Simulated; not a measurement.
**MgTe: relaxation and set-up runs**

The task: find the equilibrium structure of MgTe, then run the references that a scan would need.

Program: an electronic-structure code. Level of theory: DFT PBE, scalar-relativistic, plane waves, PAW. These are calculated values, not measurements.

**What was measured.**

From a printed reference work, data compilation, for a bulk crystal of MgTe at 300 K: lattice constant c 7.39 Å.

The results are compared with them further down.

## (1) The system as given

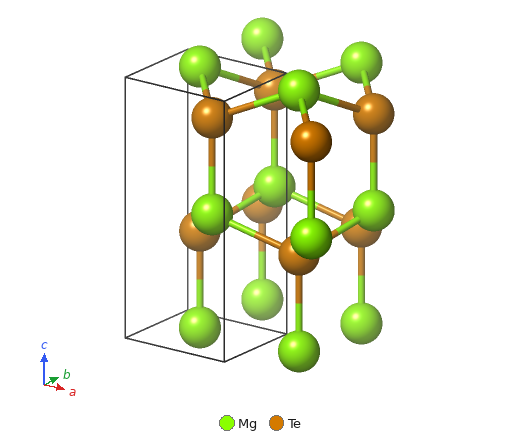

Start, viewed slightly off an axis; magnesium green, tellurium orange. 2×2×1 cells are drawn. Atoms on the faces are drawn again on the opposite ones.

As a file:

```
Mg Te
1.0
     4.54000    0.00000    0.00000
    -2.27000    3.93176    0.00000
     0.00000    0.00000    7.39500
Mg Te
2 2
Cartesian
  0.0000 2.6212 0.0000
  2.2700 1.3106 3.6975
  0.0000 2.6212 2.7361
  2.2700 1.3106 6.4336
```

Source of the structure: the Crystallography Open Database.

## (2) Quick check of gap, pressure and forces

The input, input.yaml:

```yaml
crystal:
  lattice:
    - [4.5400020208, 0.0, 0.0]
    - [-2.2700010104, 3.9317570832, 0.0]
    - [0.0, 0.0, 7.395]
  atoms:
    - { symbol: Mg, position: [0.3333333333, 0.6666666667, 0.0] }
    - { symbol: Mg, position: [0.6666666667, 0.3333333333, 0.5] }
    - { symbol: Te, position: [0.3333333333, 0.6666666667, 0.37] }
    - { symbol: Te, position: [0.6666666667, 0.3333333333, 0.87] }
basis:
  ecutwfc: 520.0
kpoints:
  mp_grid: { grid: [6, 6, 4] }
hamiltonian:
  xc: pbe
scf:
  occupations: { method: gaussian, width: 0.1 }
output:
  forces: true
  stress: true
  eigenvalues: true
```

Run with:

```sh
> dft run input.yaml --threads 1 --pin off --max-ram 2048MiB --backend cpu --events-out ev --progress --plain --runs-dir out
```

The log of the run, shortened:

```text
Warning: RAYON_NUM_THREADS=1 ignored (pool sized by the plan → 1); use --threads N
[...]
Pseudopotentials: kind: paw
Pseudopotential: Mg, paw, valence charge 10, recommended cutoff 420 eV (normal), Mg.paw
Pseudopotential: Te, paw, valence charge 16, recommended cutoff 420 eV (normal), Te.paw
Functional definition: PBE
[...]
Crystal: 4 atoms, lattice volume = 132.002 Å³
Basis set: ecut = 520 eV, 3573 PW (Γ), exchange–correlation on 72×72×120 points (8 copies of the dense FFT grid, shifted against one another)
Bands: 32, of which v1, the nominal top of the filled ones, is band 26 counted from 1 (25 counted from 0)
Symmetry: 12 space group operations
Space group: P63mc (ITA 186), of the structure as read, at distance tolerance 5.1e-5 Å
[...]
SCF iter   6: F=-17811.012783 eV  HF=-17811.012783 eV  |F-HF|=1.85e-8  |Δ(HF+E_count)|=   8.89e-7  Δρ=5.89e-6  dr2=6.42e-8  ethr=1.92e-10  ⟨swp⟩=6.7  Hψ=3414  notcnv=0
[...]
SCF converged after 6 iterations
Free energy (F): -17811.012783 eV
[...]
E sigma→0 (E₀):  -17811.012783 eV
Fermi energy:    5.843178 eV
[...]
--- Forces (eV/Å), atoms counted from 1 ---
  atom   1  Mg     0.00000000    -0.00000000    -0.21773794
  atom   2  Mg     0.00000000     0.00000000    -0.21773794
  atom   3  Te    -0.00000000     0.00000000     0.21768684
  atom   4  Te     0.00000000    -0.00000000     0.21768684
[...]
--- Stress (GPa, compression-positive) ---
        1.275609       0.000000       0.000000
        0.000000       1.275609       0.000000
        0.000000       0.000000       2.437327
  P = ⅓ Tr σ = 1.6628 GPa (16.628 kbar)
--- Band table (eV; the first three rows and the last of 21) ---
[...]
```

It took 6.7 s on 1 thread of Arm Neoverse V2, shared host; peak memory 0.39 GiB.

The probe gives pressure 1.7 GPa, largest force 0.22 eV/Å, gap on this mesh 2.54 eV.

## (3) Relaxing cell and atoms

input.yaml, as its differences from that of step 2:

```diff
@@ -17,3 +17,3 @@
 scf:
-  occupations: { method: gaussian, width: 0.1 }
+  occupations: { method: gaussian, width: 0.02 }
 output:
@@ -22 +22,10 @@
   eigenvalues: true
+  write_density: true
+  write_potential: true
+  elf: true
+  volumetric_format: npy
+relax:
+  adjacent_minimum: "off"
+  f_tol: 0.005
+  max_steps: 80
+  cell: { stress_tol: 0.05 }
```

Run with:

```sh
> dft run input.yaml --threads 1 --pin off --max-ram 2048MiB --backend cpu --events-out ev --progress --plain --runs-dir out
```

The log of the run:

```text
Warning: RAYON_NUM_THREADS=1 ignored (pool sized by the plan → 1); use --threads N
Engine: dft, aarch64-unknown-linux-gnu
[... 4 set-up lines as earlier in the session ...]
  parameter kappa = 0.804
  parameter beta = 0.06672455060314922
  exchange = pbe_x(kappa = kappa, mu = beta*pi^2/3)
  correlation = pbe_c(beta = beta)
Crystal: 4 atoms, lattice volume = 132.002 Å³
Basis set: ecut = 520 eV, 3573 PW (Γ), exchange–correlation on 72×72×120 points (8 copies of the dense FFT grid, shifted against one another)
Bands: 32, of which v1, the nominal top of the filled ones, is band 26 counted from 1 (25 counted from 0)
[... 2 set-up lines as earlier in the session ...]
k-points: 21 of 144 (time reversal used)
Non-local potential: Mg, projectors of the file, l = 0: 3, l = 1: 2, l = 2: 1
Non-local potential: Te, projectors of the file, l = 0: 2, l = 1: 2, l = 2: 2, l = 3: 2
PAW form: soft (Blöchl's): semilocal exchange-correlation on the pseudo side does not see the compensation charge
PAW one-centre angular grid: Mg, 110 points (default); XC on 64 Gauss nodes
PAW one-centre angular grid: Te, 590 points (default); XC on 64 Gauss nodes
Initial density: superposition of atomic densities (neutral atoms: chi_scale 0, normalization atom), corrected by the library's trained network
Initial wavefunctions: pseudopotential atomic-orbital guess
Functional: x = pbe(κ = 0.804, μ = 0.2195149727645171), c = pbe(β = 0.06672455060314922)
SCF iter   1: F=—  HF=-17811.014438 eV  |F-HF|=—  |Δ(HF+E_count)|=         —  Δρ=7.85e-4  dr2=1.61e-3  ethr=1.77e-3  ⟨swp⟩=8.4  Hψ=3376  notcnv=0
preconditioner: auto → Resta (q_TF=auto, 2.336 Å⁻¹)  ε∞=3.2  [insulator: Δε(μ)=2.533 eV  Ē_g=8.641 eV  σ=0.020 eV  W_gap=1.00  n_scr=34 (ndim 8)  ℏωp=12.9 eV  f_vac=0.104  D(μ)=0.00/eV (n_scr^D=0)  ε∞_Penn≈3.2]
SCF iter   2: F=—  HF=-17811.012873 eV  |F-HF|=—  |Δ(HF+E_count)|=   1.57e-3  Δρ=4.95e-4  dr2=6.87e-4  ethr=3.10e-6  ⟨swp⟩=2.6  Hψ=1318  notcnv=0  defer=29
SCF iter   3: F=—  HF=-17811.012846 eV  |F-HF|=—  |Δ(HF+E_count)|=   2.72e-5  Δρ=2.51e-4  dr2=8.45e-5  ethr=1.32e-6  ⟨swp⟩=3.0  Hψ=1216  notcnv=0  defer=29
SCF iter   4: F=—  HF=-17811.012782 eV  |F-HF|=—  |Δ(HF+E_count)|=   6.35e-5  Δρ=9.60e-5  dr2=1.46e-5  ethr=1.62e-7  ⟨swp⟩=2.0  Hψ=1150  notcnv=0  defer=29
SCF iter   5: F=—  HF=-17811.012782 eV  |F-HF|=—  |Δ(HF+E_count)|=   5.64e-8  Δρ=1.81e-5  dr2=7.36e-7  ethr=2.80e-8  ⟨swp⟩=2.0  Hψ=1015  notcnv=0  defer=29
SCF iter   6: F=-17811.012783 eV  HF=-17811.012783 eV  |F-HF|=1.35e-8  |Δ(HF+E_count)|=   8.70e-7  Δρ=6.47e-6  dr2=6.97e-8  ethr=1.92e-10  ⟨swp⟩=11.8  Hψ=5321  notcnv=0
SCF 1 converged in 6 iterations: F = -17811.012783 eV  dr2 = 6.97e-8
relax step   1: F+E_penalty+E_count = -17811.01278310 eV  Δ(F+E_penalty+E_count) = +0.000e0 eV  max|allowed force component| = 2.177e-1 eV/Å  Δτ_max = 0.0000 Å  P = +1.663 GPa  Ω = 132.002 Å³  (6 SCF iters, dr2 threshold 1.00e-7 eV, accepted)
Crystal: 4 atoms, lattice volume = 140.449 Å³
Basis set: ecut = 520 eV, 3791 PW (Γ), exchange–correlation on 72×72×120 points (8 copies of the dense FFT grid, shifted against one another)
Initial density: handed on by an earlier stage of this run
Initial wavefunctions: those handed on with the density
iter 1 solved again at ethr=1.97e-5 eV; its pass at ethr=3.10e-3 eV (dr2=1.02e-2 eV) is discarded
SCF iter   1: F=—  HF=-17811.048931 eV  |F-HF|=—  |Δ(HF+E_count)|=         —  Δρ=2.48e-3  dr2=1.04e-2  ethr=1.97e-5  ⟨swp⟩=2.4  Hψ=4042  notcnv=0
preconditioner: auto → Resta (q_TF=auto, 2.312 Å⁻¹)  ε∞=3.2  [insulator: Δε(μ)=2.308 eV  Ē_g=8.447 eV  σ=0.020 eV  W_gap=1.00  n_scr=34 (ndim 8)  ℏωp=12.5 eV  f_vac=0.131  D(μ)=0.00/eV (n_scr^D=0)  ε∞_Penn≈3.2]
SCF iter   2: F=—  HF=-17811.046651 eV  |F-HF|=—  |Δ(HF+E_count)|=   2.28e-3  Δρ=1.37e-3  dr2=3.51e-3  ethr=1.97e-5  ⟨swp⟩=2.7  Hψ=1191  notcnv=0
SCF iter   3: F=—  HF=-17811.046361 eV  |F-HF|=—  |Δ(HF+E_count)|=   2.90e-4  Δρ=2.43e-4  dr2=1.99e-4  ethr=6.75e-6  ⟨swp⟩=2.0  Hψ=1032  notcnv=0
SCF iter   4: F=—  HF=-17811.046465 eV  |F-HF|=—  |Δ(HF+E_count)|=   1.04e-4  Δρ=8.49e-5  dr2=1.88e-5  ethr=3.82e-7  ⟨swp⟩=2.1  Hψ=912  notcnv=0
SCF iter   5: F=—  HF=-17811.046502 eV  |F-HF|=—  |Δ(HF+E_count)|=   3.66e-5  Δρ=2.06e-5  dr2=1.02e-6  ethr=3.61e-8  ⟨swp⟩=2.0  Hψ=840  notcnv=0
SCF iter   6: F=-17811.046507 eV  HF=-17811.046507 eV  |F-HF|=1.77e-7  |Δ(HF+E_count)|=   4.66e-6  Δρ=4.41e-6  dr2=3.71e-8  ethr=7.69e-10  ⟨swp⟩=13.1  Hψ=5368  notcnv=0
SCF 2 converged in 6 iterations: F = -17811.046507 eV  dr2 = 3.71e-8
relax step   2: F+E_penalty+E_count = -17811.04650669 eV  Δ(F+E_penalty+E_count) = -3.372e-2 eV  max|allowed force component| = 4.458e-2 eV/Å  Δτ_max = 0.0297 Å  P = -0.586 GPa  Ω = 140.449 Å³  energy of the carried Pulay correction = -6.976e-5 eV  (6 SCF iters, dr2 threshold 4.00e-7 eV, accepted)
Crystal: 4 atoms, lattice volume = 138.153 Å³
Basis set: ecut = 520 eV, 3729 PW (Γ), exchange–correlation on 72×72×120 points (8 copies of the dense FFT grid, shifted against one another)
iter 1 solved again at ethr=9.53e-7 eV; its pass at ethr=3.10e-3 eV (dr2=4.95e-4 eV) is discarded
SCF iter   1: F=—  HF=-17811.051899 eV  |F-HF|=—  |Δ(HF+E_count)|=         —  Δρ=5.33e-4  dr2=5.66e-4  ethr=9.53e-7  ⟨swp⟩=2.3  Hψ=3937  notcnv=0
preconditioner: auto → Resta (q_TF=auto, 2.318 Å⁻¹)  ε∞=3.2  [insulator: Δε(μ)=2.354 eV  Ē_g=8.484 eV  σ=0.020 eV  W_gap=1.00  n_scr=34 (ndim 8)  ℏωp=12.6 eV  f_vac=0.108  D(μ)=0.00/eV (n_scr^D=0)  ε∞_Penn≈3.2]
SCF iter   2: F=—  HF=-17811.051752 eV  |F-HF|=—  |Δ(HF+E_count)|=   1.48e-4  Δρ=2.95e-4  dr2=1.90e-4  ethr=9.53e-7  ⟨swp⟩=2.5  Hψ=1069  notcnv=0
SCF iter   3: F=—  HF=-17811.051703 eV  |F-HF|=—  |Δ(HF+E_count)|=   4.88e-5  Δρ=6.01e-5  dr2=1.20e-5  ethr=3.66e-7  ⟨swp⟩=2.0  Hψ=803  notcnv=0
SCF iter   4: F=—  HF=-17811.051708 eV  |F-HF|=—  |Δ(HF+E_count)|=   5.59e-6  Δρ=1.98e-5  dr2=1.02e-6  ethr=2.32e-8  ⟨swp⟩=2.1  Hψ=905  notcnv=0
SCF iter   5: F=-17811.051710 eV  HF=-17811.051710 eV  |F-HF|=2.19e-7  |Δ(HF+E_count)|=   1.84e-6  Δρ=5.38e-6  dr2=6.55e-8  ethr=7.69e-10  ⟨swp⟩=12.2  Hψ=5597  notcnv=0
SCF 3 converged in 5 iterations: F = -17811.051710 eV  dr2 = 6.55e-8
relax step   3: F+E_penalty+E_count = -17811.05171045 eV  Δ(F+E_penalty+E_count) = -5.204e-3 eV  max|allowed force component| = 8.171e-3 eV/Å  Δτ_max = 0.0052 Å  P = -0.050 GPa  Ω = 138.153 Å³  energy of the carried Pulay correction = -5.123e-5 eV  (5 SCF iters, dr2 threshold 4.00e-7 eV, accepted)
Crystal: 4 atoms, lattice volume = 137.949 Å³
Basis set: ecut = 520 eV, 3717 PW (Γ), exchange–correlation on 72×72×120 points (8 copies of the dense FFT grid, shifted against one another)
iter 1 solved again at ethr=1.37e-8 eV; its pass at ethr=3.10e-3 eV (dr2=7.14e-6 eV) is discarded
SCF iter   1: F=—  HF=-17811.051776 eV  |F-HF|=—  |Δ(HF+E_count)|=         —  Δρ=5.91e-5  dr2=8.03e-6  ethr=1.37e-8  ⟨swp⟩=3.0  Hψ=3824  notcnv=0
preconditioner: auto → Resta (q_TF=auto, 2.319 Å⁻¹)  ε∞=3.2  [insulator: Δε(μ)=2.369 eV  Ē_g=8.493 eV  σ=0.020 eV  W_gap=1.00  n_scr=34 (ndim 8)  ℏωp=12.6 eV  f_vac=0.111  D(μ)=0.00/eV (n_scr^D=0)  ε∞_Penn≈3.2]
SCF iter   2: F=—  HF=-17811.051768 eV  |F-HF|=—  |Δ(HF+E_count)|=   7.88e-6  Δρ=3.31e-5  dr2=2.69e-6  ethr=1.37e-8  ⟨swp⟩=2.0  Hψ=774  notcnv=0
SCF iter   3: F=—  HF=-17811.051768 eV  |F-HF|=—  |Δ(HF+E_count)|=   2.22e-7  Δρ=6.36e-6  dr2=1.18e-7  ethr=5.18e-9  ⟨swp⟩=2.0  Hψ=1137  notcnv=0
SCF iter   4: F=-17811.051768 eV  HF=-17811.051768 eV  |F-HF|=2.91e-8  |Δ(HF+E_count)|=   1.06e-7  Δρ=2.34e-6  dr2=1.54e-8  ethr=4.27e-11  ⟨swp⟩=10.1  Hψ=4668  notcnv=0
SCF 4 converged in 4 iterations: F = -17811.051768 eV  dr2 = 1.54e-8
relax step   4: F+E_penalty+E_count = -17811.05176828 eV  Δ(F+E_penalty+E_count) = -5.783e-5 eV  max|allowed force component| = 5.143e-4 eV/Å  Δτ_max = 0.0005 Å  P = -0.001 GPa  Ω = 137.949 Å³  energy of the carried Pulay correction = -4.957e-5 eV  (4 SCF iters, dr2 threshold 2.22e-8 eV, accepted)
Initial wavefunctions: pseudopotential atomic-orbital guess (no wavefunctions were taken with the density)
iter 1 solved again at ethr=2.79e-7 eV; its pass at ethr=3.10e-3 eV (dr2=1.45e-4 eV) is discarded
SCF iter   1: F=—  HF=-17811.051571 eV  |F-HF|=—  |Δ(HF+E_count)|=         —  Δρ=6.11e-5  dr2=1.24e-7  ethr=2.79e-7  ⟨swp⟩=3.1  Hψ=5047  notcnv=0
eigensolver tolerance schedule: the retry pair's looser diagonalisation over-reported the residual by 1166.35 of it (diagonalisation noise at 0.12 of the residual, at the tolerance the schedule requests for it); recorded, not acted on — ethr = c·dr2/N_el stays at c = 1.0e-1
preconditioner: auto → Resta (q_TF=auto, 2.319 Å⁻¹)  ε∞=3.2  [insulator: Δε(μ)=2.369 eV  Ē_g=8.494 eV  σ=0.020 eV  W_gap=1.00  n_scr=34 (ndim 8)  ℏωp=12.6 eV  f_vac=0.111  D(μ)=0.00/eV (n_scr^D=0)  ε∞_Penn≈3.2]
SCF iter   2: F=—  HF=-17811.051755 eV  |F-HF|=—  |Δ(HF+E_count)|=   1.84e-4  Δρ=3.08e-5  dr2=3.19e-8  ethr=2.39e-10  ⟨swp⟩=3.0  Hψ=1336  notcnv=0
SCF iter   3: F=—  HF=-17811.051825 eV  |F-HF|=—  |Δ(HF+E_count)|=   6.94e-5  Δρ=2.52e-6  dr2=2.04e-9  ethr=6.13e-11  ⟨swp⟩=2.0  Hψ=834  notcnv=0
SCF iter   4: F=—  HF=-17811.051825 eV  |F-HF|=—  |Δ(HF+E_count)|=   4.04e-7  Δρ=6.27e-7  dr2=5.41e-10  ethr=3.92e-12  ⟨swp⟩=2.1  Hψ=883  notcnv=0
SCF iter   5: F=-17811.051825 eV  HF=-17811.051825 eV  |F-HF|=2.36e-9  |Δ(HF+E_count)|=   1.65e-8  Δρ=2.09e-7  dr2=3.77e-11  ethr=1.00e-12  ⟨swp⟩=5.8  Hψ=3764  notcnv=0
SCF 5 converged in 5 iterations: F = -17811.051825 eV  dr2 = 3.77e-11
relax step   5: F+E_penalty+E_count = -17811.05182522 eV  Δ(F+E_penalty+E_count) = -5.694e-5 eV  max|allowed force component| = 5.176e-4 eV/Å  Δτ_max = 0.0000 Å  P = -0.000 GPa  Ω = 137.949 Å³  stress off target by 2.29e-3 GPa  SCF on the basis re-selected at this cell (its energy is not comparable with the rows above)  (5 SCF iters)
basis re-selected at this cell: Δ(F+E_penalty+E_count) = -5.694e-5 eV, ΔP = +0.000 GPa vs the last step (what re-selecting the basis moved, of the pressure what is left beyond the Pulay correction that the steps carried, after the strain that the cell walked since its last selection, with what the two solves' SCF thresholds leave and, on support functions, any second-order correction that the steps lacked; it is no measure of the basis error at this ecutwfc). This SCF's stress stands 2.29e-3 GPa from its target on what of the cell is left free (relax.cell.stress_tol is 5.00e-2 GPa) and its largest allowed force component is 5.18e-4 eV/Å (relax.f_tol is 5.00e-3 eV/Å): within both
SCF converged after 5 iterations
Free energy (F): -17811.051825 eV
Harris-Foulkes:  -17811.051825 eV  (|F-HF|=2.36e-9)
Internal energy: -17811.051825 eV  (E = F + TS)
E sigma→0 (E₀):  -17811.051825 eV
Fermi energy:    5.310878 eV
--- Per-component energies (eV) ---
  E_band       = -1346.727114
  E_kinetic    = 512.094648
  E_local      = -6681.902149  (includes V_loc(G=0)·N_el)
  E_nonlocal   = -428.342665
  E_hartree    = 3177.040960
  E_xc         = -306.104852
  E_vxc        = -282.513488  (∫ρ·V_xc dr)
  E_paw        = -9911.747763  (= ΣΔE_a)
  E_vpaw       = -820.145363  (= ΣTr[D̂ρ^β])
  E_aug_tail   = -0.000027  (compensation charges beyond the density's cutoff)
  E_ewald      = -4172.089978
  E_smearing   = -0.000000  (= −TS)
  E_closure    = -0.000000  (closes the sum)
  Σ components = -17811.051825   (vs F -17811.051825, Δ=0.00e0)
--- Forces (eV/Å), atoms counted from 1 ---
  atom   1  Mg     0.00000000    -0.00000000     0.00051723
  atom   2  Mg     0.00000000     0.00000000     0.00051723
  atom   3  Te     0.00000000     0.00000000    -0.00051791
  atom   4  Te    -0.00000000    -0.00000000    -0.00051791
  max |Σ_I F_I| component: 1.36e-6 eV/Å
--- Stress (GPa, compression-positive) ---
        0.000442       0.000000       0.000000
        0.000000       0.000442       0.000000
        0.000000       0.000000      -0.002294
  P = ⅓ Tr σ = -0.0005 GPa (-0.005 kbar)
--- Band table (eV; the first three rows and the last of 21) ---
  k-point 0: bands = ["-71.0304", "-71.0304", "-37.7857", "-37.7855", "-37.7846", "-37.7846", "-37.7846", "-37.7846", "-30.9585", "-30.9583", "-30.9580", "-30.9580", "-30.9580", "-30.9580", "-30.9509", "-30.9509", "-30.9505", "-30.9505", "-6.0162", "-5.4458", "0.9776", "3.6502", "3.6502", "4.1159", "4.1159", "4.1262", "6.4955", "7.0615", "9.3942", "9.3942", "9.7564", "10.3474"]
  k-point 1: bands = ["-71.0304", "-71.0304", "-37.7856", "-37.7855", "-37.7846", "-37.7846", "-37.7846", "-37.7846", "-30.9585", "-30.9583", "-30.9580", "-30.9580", "-30.9580", "-30.9580", "-30.9508", "-30.9508", "-30.9506", "-30.9506", "-5.9433", "-5.5422", "1.3034", "3.3512", "3.7125", "3.7125", "4.0410", "4.0410", "7.1862", "7.2097", "9.4300", "9.4300", "9.5136", "10.0693"]
  k-point 2: bands = ["-71.0304", "-71.0304", "-37.7856", "-37.7856", "-37.7846", "-37.7846", "-37.7846", "-37.7846", "-30.9584", "-30.9584", "-30.9580", "-30.9580", "-30.9580", "-30.9580", "-30.9507", "-30.9507", "-30.9507", "-30.9507", "-5.7543", "-5.7543", "2.1793", "2.1793", "3.8705", "3.8705", "3.8705", "3.8705", "7.5160", "7.5160", "9.6502", "9.6502", "9.6502", "9.6502"]
  k-point 20: bands = ["-71.0304", "-71.0304", "-37.7856", "-37.7856", "-37.7846", "-37.7846", "-37.7846", "-37.7846", "-30.9584", "-30.9584", "-30.9579", "-30.9579", "-30.9578", "-30.9578", "-30.9507", "-30.9507", "-30.9506", "-30.9506", "-5.3102", "-5.3102", "1.2528", "1.2528", "2.2709", "2.2709", "3.5240", "3.5240", "7.9922", "7.9922", "9.2741", "9.2741", "10.6097", "10.6097"]
--- Relaxed structure (4 steps of the walk, 4 accepted, 1 SCFs on fresh bases) ---
  F+E_penalty+E_count = -17811.05182522 eV   max|allowed force component| = 5.176e-4 eV/Å   (the final SCF, on the basis selected at the relaxed cell)
  cell:  # Å, volume = 137.9492 Å³
    - [4.609097808733068, 0.0, 2.003470816344172e-34]
    - [-2.304548904366534, 3.9915957908900275, -1.001735408172086e-34]
    - [3.2633612538216814e-34, 0.0, 7.498194208693672]
  atoms:
    - { symbol: Mg, position: [0.33333333333333326, 0.6666666666666665, -0.0032625180770710542] }
    - { symbol: Mg, position: [0.6666666666666666, 0.33333333333333326, 0.49673748192292894] }
    - { symbol: Te, position: [0.33333333333333326, 0.6666666666666665, 0.3732625180770711] }
    - { symbol: Te, position: [0.6666666666666666, 0.33333333333333326, 0.8732625180770709] }
```

Run time: 46 s. Hardware: 1 thread of Arm Neoverse V2, shared host; peak memory 0.42 GiB.

The steps of the relaxation:

```csv
step,E - E(step 1) (eV/cell),largest force component (eV/Å),pressure (GPa),volume (Å³)
1,0.0000,0.2177,1.66,132.00
2,-0.0337,0.0446,-0.59,140.45
3,-0.0389,0.0082,-0.05,138.15
4,-0.0390,0.0005,0.00,137.95
5,-0.0390,0.0005,0.00,137.95
```

Step 1 is the start. Step 5 repeats the geometry before it on a plane-wave basis chosen anew for that cell, so its energy need not be comparable with the rows above.

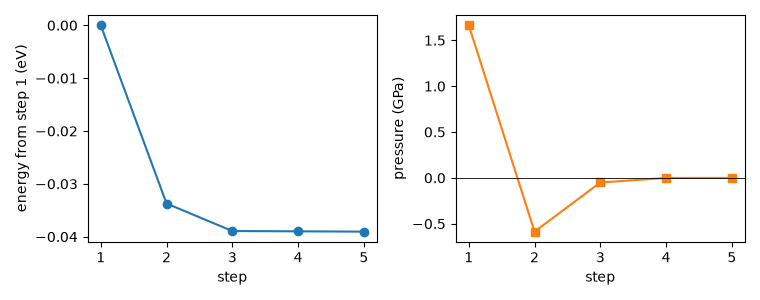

Energy and pressure along the relaxation.

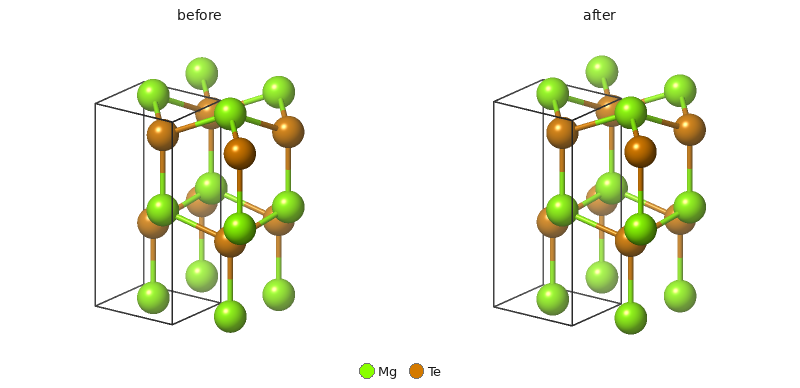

Before and after, at one scale.

|  | before | after | change |
| --- | --- | --- | --- |
| a (Å) | 4.540 | 4.609 | +1.5 % |
| b (Å) | 4.540 | 4.609 | +1.5 % |
| c (Å) | 7.395 | 7.498 | +1.4 % |
| volume (Å³/atom) | 33.00 | 34.49 | +4.5 % |
| shortest distance (Å) | 2.736 | 2.818 | +3.0 % |
| space group (0.01 Å) | P6_3mc | P6_3mc | same |

Forces and stress were held to the start's 12 operations: a distortion of lower symmetry was not tested.

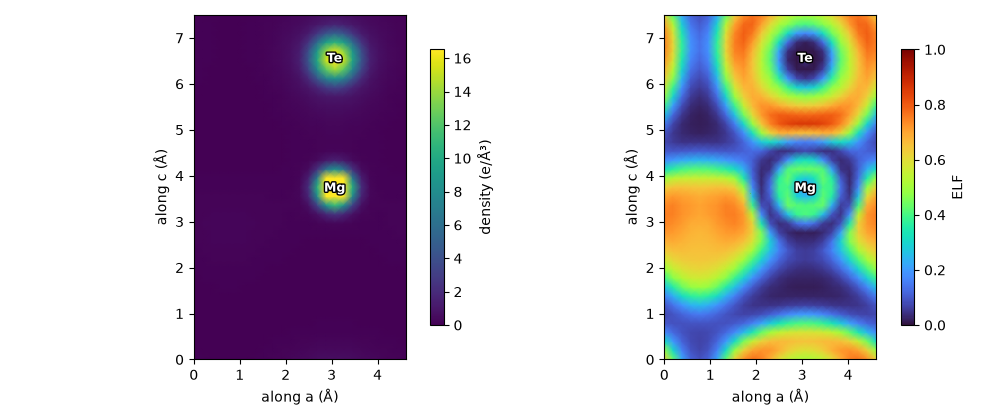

Density (left) and ELF (right) in a lattice plane of the grid's cell (edges 4.61 and 7.50 Å, at 0.333 of the third edge), which holds Mg and Te. Only atoms in the plane are labelled; the density scale stops at 16.52 e/Å³. Both are smooth fields of the valence electrons: close to the nuclei they are not physical.

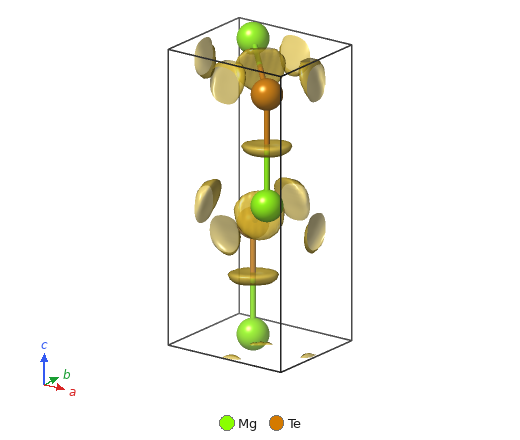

Surface of ELF = 0.80, drawn in one cell.

Maxima of ELF outside the ion cores: 0.86 on the Mg–Te line, 1.4 Å from Mg.

[end of part 1 of 3]
